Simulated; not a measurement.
Geometry relaxation of CdPS3

System: CdPS3 (R-3, 10 atoms in the cell).
Method: DFT PBE, scalar-relativistic, plane waves, PAW, no spin polarisation.

The structure derives from a Materials Project entry. It belongs to a series of runs on one base structure; here: structure listed in a database for this formula (R-3, No. 148). Figures and captions count atoms from 1; the log counts them from 0 in places.

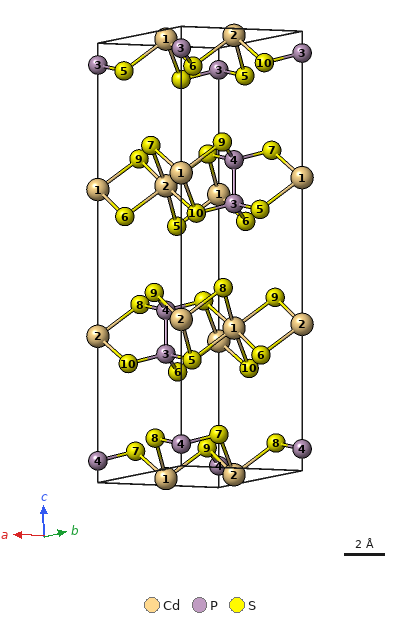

The input geometry (ball-and-stick view of the cell 3 times as large as that of the calculation, set on its symmetry axes, seen at an oblique angle; atoms are numbered from 1 in the order of the input). An atom can appear more than once, as a periodic image. Near neighbours in the periodic cell (some may lie outside the picture): Cd has 6 S at 2.76 Å; P has 1 P at 2.26 Å and 3 S at 2.05 Å; S has 2 Cd at 2.76 Å and 1 P at 2.05 Å.

**Results in brief**

| quantity | value |
| --- | --- |
| outcome | converged |
| space group (tolerance 0.01 Å) | R-3 (148) |
| electrons treated | 86 |
| free energy | −23436.8241 eV |
| Fermi energy | 5.041 eV |
| gap on the k-point mesh | 1.77 eV |
| pressure | 0.00 GPa |
| final volume | 260.44 Å³ |
| largest force (length of the vector) at the end | 0.001 eV/Å |
| final cell | a = 8.411 Å, b = 8.411 Å, c = 8.411 Å, α = 43.96°, β = 43.96°, γ = 43.96° |
| hardware | 1 thread of Arm Neoverse V2, 24 GiB of memory available, shared host |
| wall time | 76 s |
| peak memory | 0.76 GiB |

**Input file**
```yaml
crystal:
  lattice:
    - [3.1483891217, 1.8177233069, 7.584853373]
    - [-3.1483891217, 1.8177233069, 7.584853373]
    - [0.0, -3.6354466139, 7.584853373]
  atoms:
    - { symbol: Cd, position: [0.3330941937, 0.3330941937, 0.3330941937] }
    - { symbol: Cd, position: [0.6669058063, 0.6669058063, 0.6669058063] }
    - { symbol: P, position: [0.0495668343, 0.0495668343, 0.0495668343] }
    - { symbol: P, position: [0.9504331657, 0.9504331657, 0.9504331657] }
    - { symbol: S, position: [0.386493733, 0.7626624686, 0.0755185551] }
    - { symbol: S, position: [0.7626624686, 0.0755185551, 0.386493733] }
    - { symbol: S, position: [0.9244814449, 0.613506267, 0.2373375314] }
    - { symbol: S, position: [0.613506267, 0.2373375314, 0.9244814449] }
    - { symbol: S, position: [0.2373375314, 0.9244814449, 0.613506267] }
    - { symbol: S, position: [0.0755185551, 0.386493733, 0.7626624686] }
basis:
  ecutwfc: 420
kpoints:
  mp_grid: { grid: [6, 6, 6] }
hamiltonian:
  xc: pbe
scf:
  occupations: { method: gaussian, width: 0.02 }
output:
  forces: true
  stress: true
  eigenvalues: true
relax:
  adjacent_minimum: "off"
  f_tol: 0.01
  max_steps: 80
  cell: { stress_tol: 0.05 }
```

Command:
```bash
dft run input.yaml --threads 1 --pin off --max-ram 2560MiB --backend cpu --events-out ev --progress --plain --runs-dir out
```

**What the program printed**
```
Engine: dft, aarch64-unknown-linux-gnu
Pseudopotentials: kind: paw
Pseudopotential: Cd, paw, valence charge 20, recommended cutoff 420 eV (normal), Cd.paw
Pseudopotential: P, paw, valence charge 5, recommended cutoff 420 eV (normal), P.paw
Pseudopotential: S, paw, valence charge 6, recommended cutoff 420 eV (normal), S.paw
Functional definition: PBE
  parameter kappa = 0.804
  parameter beta = 0.06672455060314922
  exchange = pbe_x(kappa = kappa, mu = beta*pi^2/3)
  correlation = pbe_c(beta = beta)
Crystal: 10 atoms, lattice volume = 260.444 Å³
Basis set: ecut = 420 eV, 5101 PW (Γ), exchange–correlation on 120×120×120 points (8 copies of the dense FFT grid, shifted against one another)
Bands: 53, of which v1, the nominal top of the filled ones, is band 43 counted from 1 (42 counted from 0)
Symmetry: 6 space group operations
Space group: R-3 (ITA 148), of the structure as read, at distance tolerance 6.4e-5 Å
k-points: 40 of 216
Non-local potential: Cd, projectors of the file, l = 0: 3, l = 1: 2, l = 2: 2, l = 3: 1
Non-local potential: P, projectors of the file, l = 0: 2, l = 1: 2, l = 2: 2
Non-local potential: S, projectors of the file, l = 0: 2, l = 1: 2, l = 2: 2
PAW form: soft (Blöchl's): semilocal exchange-correlation on the pseudo side does not see the compensation charge
PAW one-centre angular grid: Cd, 590 points (default); XC on 64 Gauss nodes
PAW one-centre angular grid: P, 110 points (default); XC on 64 Gauss nodes
PAW one-centre angular grid: S, 110 points (default); XC on 64 Gauss nodes
Initial density: superposition of atomic densities (neutral atoms: chi_scale 0, normalization atom), corrected by the library's trained network
Initial wavefunctions: pseudopotential atomic-orbital guess
Functional: x = pbe(κ = 0.804, μ = 0.2195149727645171), c = pbe(β = 0.06672455060314922)
SCF iter   1: F=—  HF=-23436.825152 eV  |F-HF|=—  |Δ(HF+E_count)|=         —  Δρ=1.19e-3  dr2=7.50e-3  ethr=1.77e-3  ⟨swp⟩=9.7  Hψ=10360  notcnv=0  defer=5
preconditioner: auto → Resta (q_TF=auto, 2.268 Å⁻¹)  ε∞=4.5  [insulator: Δε(μ)=1.767 eV  Ē_g=10.225 eV  σ=0.020 eV  W_gap=1.00  n_scr=52 (ndim 8)  ℏωp=19.3 eV  f_vac=0.184  D(μ)=0.00/eV (n_scr^D=0)  ε∞_Penn≈4.5]
SCF iter   2: F=—  HF=-23436.823109 eV  |F-HF|=—  |Δ(HF+E_count)|=   2.04e-3  Δρ=6.29e-4  dr2=1.09e-3  ethr=8.72e-6  ⟨swp⟩=3.0  Hψ=4874  notcnv=0  defer=94
SCF iter   3: F=—  HF=-23436.823497 eV  |F-HF|=—  |Δ(HF+E_count)|=   3.88e-4  Δρ=3.34e-4  dr2=2.48e-4  ethr=1.26e-6  ⟨swp⟩=2.0  Hψ=2624  notcnv=0  defer=94
SCF iter   4: F=—  HF=-23436.823894 eV  |F-HF|=—  |Δ(HF+E_count)|=   3.97e-4  Δρ=8.13e-5  dr2=3.47e-5  ethr=2.88e-7  ⟨swp⟩=2.0  Hψ=3423  notcnv=0  defer=94
SCF iter   5: F=—  HF=-23436.824088 eV  |F-HF|=—  |Δ(HF+E_count)|=   1.95e-4  Δρ=2.36e-5  dr2=4.84e-6  ethr=4.03e-8  ⟨swp⟩=2.0  Hψ=2706  notcnv=0  defer=94
SCF iter   6: F=—  HF=-23436.824091 eV  |F-HF|=—  |Δ(HF+E_count)|=   2.34e-6  Δρ=6.33e-6  dr2=2.78e-7  ethr=5.63e-9  ⟨swp⟩=2.0  Hψ=2711  notcnv=0  defer=94
SCF iter   7: F=-23436.824091 eV  HF=-23436.824091 eV  |F-HF|=6.35e-9  |Δ(HF+E_count)|=   8.45e-8  Δρ=2.46e-6  dr2=2.85e-8  ethr=1.16e-10  ⟨swp⟩=13.2  Hψ=10105  notcnv=0
SCF 1 converged in 7 iterations: F = -23436.824091 eV  dr2 = 2.85e-8
  greatest PAW one-centre occupation: 1.000 electrons in one spin orbital (limit 2), on the Cd atom at site 1 (counted from 0), in its partial waves of l = 0
relax step   1: F+E_penalty+E_count = -23436.82409082 eV  Δ(F+E_penalty+E_count) = +0.000e0 eV  max|allowed force component| = 8.521e-4 eV/Å  Δτ_max = 0.0000 Å  P = -0.000 GPa  Ω = 260.444 Å³  (7 SCF iters, dr2 threshold 1.00e-7 eV, accepted)
Initial density: handed on by an earlier stage of this run
Initial wavefunctions: pseudopotential atomic-orbital guess (no wavefunctions were taken with the density)
iter 1 solved again at ethr=1.49e-6 eV; its pass at ethr=3.10e-3 eV (dr2=1.28e-3 eV) is discarded
SCF iter   1: F=—  HF=-23436.823924 eV  |F-HF|=—  |Δ(HF+E_count)|=         —  Δρ=3.03e-6  dr2=3.05e-8  ethr=1.49e-6  ⟨swp⟩=3.9  Hψ=16464  notcnv=0
eigensolver tolerance schedule: the retry pair's looser diagonalisation over-reported the residual by 42162.55 of it (diagonalisation noise at an unbounded share of the residual, at the tolerance the schedule requests for it); recorded, not acted on — ethr = c·dr2/N_el stays at c = 1.0e-1
preconditioner: auto → Resta (q_TF=auto, 2.268 Å⁻¹)  ε∞=4.5  [insulator: Δε(μ)=1.766 eV  Ē_g=10.225 eV  σ=0.020 eV  W_gap=1.00  n_scr=52 (ndim 8)  ℏωp=19.3 eV  f_vac=0.184  D(μ)=0.00/eV (n_scr^D=0)  ε∞_Penn≈4.5]
SCF iter   2: F=—  HF=-23436.824091 eV  |F-HF|=—  |Δ(HF+E_count)|=   1.67e-4  Δρ=1.68e-6  dr2=1.21e-8  ethr=3.54e-11  ⟨swp⟩=4.9  Hψ=6121  notcnv=0
SCF iter   3: F=—  HF=-23436.824091 eV  |F-HF|=—  |Δ(HF+E_count)|=   1.46e-9  Δρ=9.50e-7  dr2=4.40e-9  ethr=1.41e-11  ⟨swp⟩=2.1  Hψ=2540  notcnv=0
SCF iter   4: F=—  HF=-23436.824091 eV  |F-HF|=—  |Δ(HF+E_count)|=   2.08e-9  Δρ=3.25e-7  dr2=3.86e-10  ethr=5.12e-12  ⟨swp⟩=2.0  Hψ=3210  notcnv=0
SCF iter   5: F=—  HF=-23436.824091 eV  |F-HF|=—  |Δ(HF+E_count)|=  1.60e-10  Δρ=2.30e-7  dr2=1.34e-10  ethr=1.00e-12  ⟨swp⟩=7.4  Hψ=8929  notcnv=0
SCF iter   6: F=-23436.824091 eV  HF=-23436.824091 eV  |F-HF|=0.00e0  |Δ(HF+E_count)|=  3.64e-11  Δρ=8.65e-8  dr2=1.77e-11  ethr=1.00e-12  ⟨swp⟩=5.0  Hψ=6742  notcnv=0
SCF 2 converged in 6 iterations: F = -23436.824091 eV  dr2 = 1.77e-11
relax step   2: F+E_penalty+E_count = -23436.82409084 eV  Δ(F+E_penalty+E_count) = -1.363e-8 eV  max|allowed force component| = 8.610e-4 eV/Å  Δτ_max = 0.0000 Å  P = -0.000 GPa  Ω = 260.444 Å³  stress off target by 7.08e-3 GPa  SCF on the basis re-selected at this cell (its energy is not comparable with the rows above)  (6 SCF iters)
```

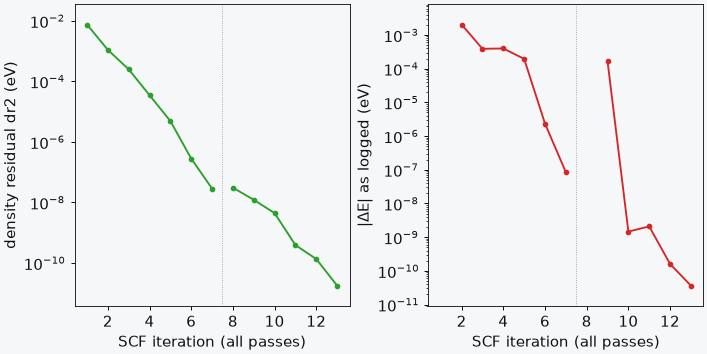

Convergence of the self-consistent field: density residual dr2 and size of the energy change against the SCF iteration. The dotted lines part the SCF passes of the relaxation: geometry steps, rejected trials and re-solves on a re-selected basis. The passes take 7 and 6 iterations.

```
basis re-selected at this cell: Δ(F+E_penalty+E_count) = -1.363e-8 eV, ΔP = +0.000 GPa vs the last step (what re-selecting the basis moved, of the pressure what is left beyond the Pulay correction that the steps carried, after the strain that the cell walked since its last selection, with what the two solves' SCF thresholds leave and, on support functions, any second-order correction that the steps lacked; it is no measure of the basis error at this ecutwfc). This SCF's stress stands 7.08e-3 GPa from its target on what of the cell is left free (relax.cell.stress_tol is 5.00e-2 GPa) and its largest allowed force component is 8.61e-4 eV/Å (relax.f_tol is 1.00e-2 eV/Å): within both
SCF converged after 6 iterations
Free energy (F): -23436.824091 eV
Harris-Foulkes:  -23436.824091 eV  (|F-HF|=0.00e0)
Internal energy: -23436.824091 eV  (E = F + TS)
E sigma→0 (E₀):  -23436.824091 eV
Fermi energy:    5.040984 eV
--- Per-component energies (eV) ---
  E_band       = -1231.165370
  E_kinetic    = 1791.992776
  E_local      = -12632.961802  (includes V_loc(G=0)·N_el)
  E_nonlocal   = 306.332452
  E_hartree    = 5759.565632
  E_xc         = -1057.808427
  E_vxc        = -1087.388188  (∫ρ·V_xc dr)
  E_paw        = -12908.785181  (= ΣΔE_a)
  E_vpaw       = -1128.271753  (= ΣTr[D̂ρ^β])
  E_aug_tail   = 0.000045  (compensation charges beyond the density's cutoff)
  E_ewald      = -4695.159585
  E_smearing   = -0.000000  (= −TS)
  E_closure    = -0.000000  (closes the sum)
  Σ components = -23436.824091   (vs F -23436.824091, Δ=0.00e0)
--- Forces (eV/Å), atoms counted from 1 ---
  atom   1  Cd     0.00000000     0.00000000    -0.00007660
  atom   2  Cd     0.00000000    -0.00000000     0.00007660
  atom   3  P     -0.00000000    -0.00000000     0.00078156
  atom   4  P      0.00000000     0.00000000    -0.00078156
  atom   5  S      0.00077107     0.00038649     0.00054018
  atom   6  S     -0.00005083    -0.00086101     0.00054018
  atom   7  S      0.00072024    -0.00047452    -0.00054018
  atom   8  S     -0.00077107    -0.00038649    -0.00054018
  atom   9  S      0.00005083     0.00086101    -0.00054018
  atom  10  S     -0.00072024     0.00047452     0.00054018
  max |Σ_I F_I| component: 9.32e-18 eV/Å
--- Stress (GPa, compression-positive) ---
       -0.003817      -0.000000      -0.000000
        0.000000      -0.003817      -0.000000
       -0.000000      -0.000000       0.007085
  P = ⅓ Tr σ = -0.0002 GPa (-0.002 kbar)
--- Band table (eV; the first three rows and the last of 40) ---
  k-point 0: bands = ["-97.3773", "-97.3772", "-58.4625", "-58.4625", "-58.4610", "-58.4610", "-58.4346", "-58.4344", "-11.2580", "-10.2060", "-8.2389", "-8.2389", "-7.9970", "-7.9970", "-5.3847", "-3.6141", "-3.5721", "-3.5721", "-3.4760", "-3.4760", "-3.3957", "-3.3027", "-3.3027", "-3.2699", "-3.2699", "-3.2548", "-1.9461", "-0.5033", "-0.5033", "-0.5020", "-0.5020", "0.9285", "2.0798", "2.0974", "2.1584", "2.2195", "2.2195", "2.9042", "2.9042", "3.0900", "3.0900", "3.7123", "3.7123", "5.9235", "7.1868", "7.9245", "7.9245", "8.0386", "8.1586", "8.8052", "9.1838", "9.1838", "10.0164"]
  k-point 1: bands = ["-97.3773", "-97.3772", "-58.4625", "-58.4624", "-58.4610", "-58.4609", "-58.4346", "-58.4344", "-11.2327", "-10.1894", "-8.3159", "-8.2434", "-8.0346", "-8.0305", "-5.2803", "-3.8754", "-3.5456", "-3.5424", "-3.4659", "-3.3846", "-3.3768", "-3.3288", "-3.2721", "-3.2638", "-3.2586", "-3.0723", "-1.8616", "-0.6598", "-0.6169", "-0.4363", "-0.3365", "1.1864", "1.7594", "1.9352", "2.1810", "2.2708", "2.3078", "2.6853", "2.7797", "3.0845", "3.2311", "3.4761", "3.7057", "6.3970", "7.3282", "7.7497", "7.9011", "7.9857", "8.0612", "8.6338", "9.2224", "9.2873", "10.0251"]
  k-point 2: bands = ["-97.3773", "-97.3772", "-58.4625", "-58.4622", "-58.4612", "-58.4609", "-58.4346", "-58.4344", "-11.1796", "-10.1548", "-8.4628", "-8.2510", "-8.1115", "-8.0964", "-5.0742", "-4.0895", "-3.4993", "-3.4817", "-3.4481", "-3.4269", "-3.4039", "-3.3092", "-3.2736", "-3.2652", "-3.2551", "-2.6799", "-1.6497", "-0.7688", "-0.7574", "-0.3439", "-0.0455", "0.9028", "1.4975", "1.6531", "2.1053", "2.3075", "2.4081", "2.5455", "2.6397", "3.1053", "3.2232", "3.6955", "3.7222", "6.9578", "7.2950", "7.3910", "7.7573", "7.8241", "8.0948", "8.3163", "9.1640", "9.5054", "9.9096"]
  k-point 39: bands = ["-97.3773", "-97.3772", "-58.4625", "-58.4625", "-58.4609", "-58.4609", "-58.4346", "-58.4344", "-11.2498", "-10.2213", "-8.2415", "-8.2415", "-7.9942", "-7.9942", "-5.3504", "-3.6408", "-3.5725", "-3.5725", "-3.4758", "-3.4758", "-3.3950", "-3.3029", "-3.3029", "-3.2704", "-3.2704", "-3.2549", "-1.9211", "-0.5134", "-0.5134", "-0.4823", "-0.4823", "0.9157", "1.7053", "2.1838", "2.2578", "2.2578", "2.3471", "2.8384", "2.8384", "3.0688", "3.0688", "3.7027", "3.7027", "6.2072", "7.1030", "7.9723", "8.0332", "8.0332", "8.1519", "9.1289", "9.2479", "9.2479", "10.0797"]
--- Relaxed structure (1 steps of the walk, 1 accepted, 1 SCFs on fresh bases) ---
  F+E_penalty+E_count = -23436.82409084 eV   max|allowed force component| = 8.610e-4 eV/Å   (the final SCF, on the basis selected at the relaxed cell)
  cell:  # Å, volume = 260.4442 Å³
    - [3.1483891217053253, 1.8177233069135923, 7.584853373003994]
    - [-3.1483891217053253, 1.8177233069135923, 7.584853373003994]
    - [0.0, -3.6354466138771846, 7.584853372992011]
  atoms:
    - { symbol: Cd, position: [0.3330941937, 0.3330941937, 0.3330941937] }
    - { symbol: Cd, position: [0.6669058063, 0.6669058063, 0.6669058063000001] }
    - { symbol: P, position: [0.049566834299999994, 0.049566834299999994, 0.0495668343] }
    - { symbol: P, position: [0.9504331657, 0.9504331657, 0.9504331657] }
    - { symbol: S, position: [0.386493733, 0.7626624686, 0.07551855510000005] }
    - { symbol: S, position: [0.7626624686, 0.07551855510000005, 0.386493733] }
    - { symbol: S, position: [0.9244814449, 0.613506267, 0.2373375313999999] }
    - { symbol: S, position: [0.613506267, 0.23733753139999997, 0.9244814449] }
    - { symbol: S, position: [0.23733753140000013, 0.9244814449000001, 0.613506267] }
    - { symbol: S, position: [0.07551855510000005, 0.386493733, 0.7626624686000001] }
```

**Trajectory as extended XYZ (Å, eV, eV/Å), 2 frames, from step=1 to step=2**
```
10
Lattice="3.1484 1.8177 7.5849 -3.1484 1.8177 7.5849 0.0000 -3.6354 7.5849" Properties=species:S:1:pos:R:3:forces:R:3 step=1 energy=-23436.82409 pressure_GPa=-0.00
Cd    0.0000    0.0000    7.5794    0.0000   0.0000  -0.0001
Cd    0.0000    0.0000   15.1751    0.0000   0.0000   0.0001
P     0.0000    0.0000    1.1279    0.0000   0.0000   0.0008
P     0.0000    0.0000   21.6267    0.0000   0.0000  -0.0008
S    -1.1843    1.8143    9.2890    0.0008   0.0004   0.0005
S     2.1634    0.1185    9.2890    0.0000  -0.0009   0.0005
S     0.9791    1.9328   13.4656    0.0007  -0.0005  -0.0005
S     1.1843   -1.8143   13.4656   -0.0008  -0.0004  -0.0005
S    -2.1634   -0.1185   13.4656    0.0000   0.0009  -0.0005
S    -0.9791   -1.9328    9.2890   -0.0007   0.0005   0.0005
10
Lattice="3.1484 1.8177 7.5849 -3.1484 1.8177 7.5849 0.0000 -3.6354 7.5849" Properties=species:S:1:pos:R:3:forces:R:3 step=2 energy=-23436.82409 pressure_GPa=-0.00
Cd    0.0000    0.0000    7.5794    0.0000   0.0000  -0.0001
Cd    0.0000    0.0000   15.1751    0.0000   0.0000   0.0001
P     0.0000    0.0000    1.1279    0.0000   0.0000   0.0008
P     0.0000    0.0000   21.6267    0.0000   0.0000  -0.0008
S    -1.1843    1.8143    9.2890    0.0008   0.0004   0.0005
S     2.1634    0.1185    9.2890   -0.0001  -0.0009   0.0005
S     0.9791    1.9328   13.4656    0.0007  -0.0005  -0.0005
S     1.1843   -1.8143   13.4656   -0.0008  -0.0004  -0.0005
S    -2.1634   -0.1185   13.4656    0.0001   0.0009  -0.0005
S    -0.9791   -1.9328    9.2890   -0.0007   0.0005   0.0005
```
